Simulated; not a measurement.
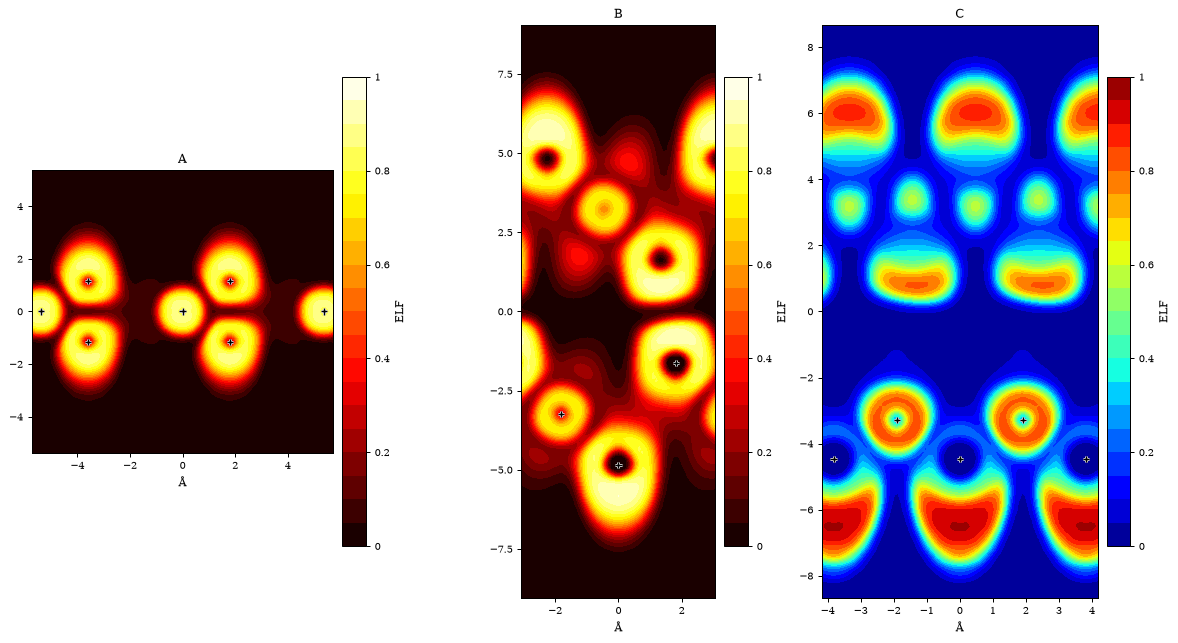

The electron localisation function of 3 systems, each on a plane through atoms (crosses mark nuclei in the plane).

Method: DFT PBE+D3(BJ), scalar-relativistic, plane waves, PAW.

System 1: MoS$_{2}$ (slab), the (110) plane of the calculation cell, a cut from vacuum to vacuum. A point of a scan over the structure, not its minimum; computed without spin polarisation; PAW files of the earlier set (soft_1).

```
CELL_PARAMETERS angstrom
3.13466 0.00000 0.00000
-1.56733 2.71469 0.00000
0.00000 0.00000 23.93758
ATOMIC_POSITIONS crystal
S 0.00000 0.00000 0.18799
Mo 0.66667 0.33333 0.25522
S 0.33333 0.66667 0.32245
S 0.33333 0.83333 0.45781
Mo 0.00000 0.16667 0.52504
S 0.66667 0.50000 0.59227
```

System 2: HfO$_{2}$ (slab), the (110) plane of the calculation cell, a cut from vacuum to vacuum. PAW files of the earlier set (soft_1).

System 3: SnO (slab), the (010) plane of the calculation cell, a cut from vacuum to vacuum. A point of a scan over the structure, not its minimum; PAW files of the earlier set (soft_1).

Q: Match each panel to its system.

A: Panel A is system 2, HfO$_{2}$: the plane holds Hf and O. Hf–O (2.14 Å): the ELF peaks at about 0.80 in the valence shell of O, 0.6 Å from its nucleus, and drops to about 0.20 between the two atoms; no localised pair shows between them. Panel B is system 1, MoS$_{2}$: the plane holds S and Mo. Mo–S (2.42 Å): the ELF peaks at about 0.85 in the valence shell of S, 0.8 Å from its nucleus, and is about 0.40 at the midpoint. Panel C is system 3, SnO: the plane holds Sn and O. Sn–O (2.25 Å): the ELF peaks at about 0.85 in the valence shell of O, 0.6 Å from its nucleus, and is about 0.20 at the midpoint: no shared electron pair shows on this line.

Wall-clock times: PBE+D3(BJ) cell relaxation (3 atoms), 37 s on one thread; PBE+D3(BJ) single point (2 runs, 6 to 8 atoms), 21 to 54 s each on 2 threads. They ran on various AMD EPYC and Arm Neoverse processors. Launch command of the longest: `dft run input.yaml --threads 2 --pin off --max-ram 6144MiB --backend cpu --events-out ev --progress --plain --runs-dir out`. Each time covers all that its run computed. The hosts were shared, so the times are rough. The program was a development build.
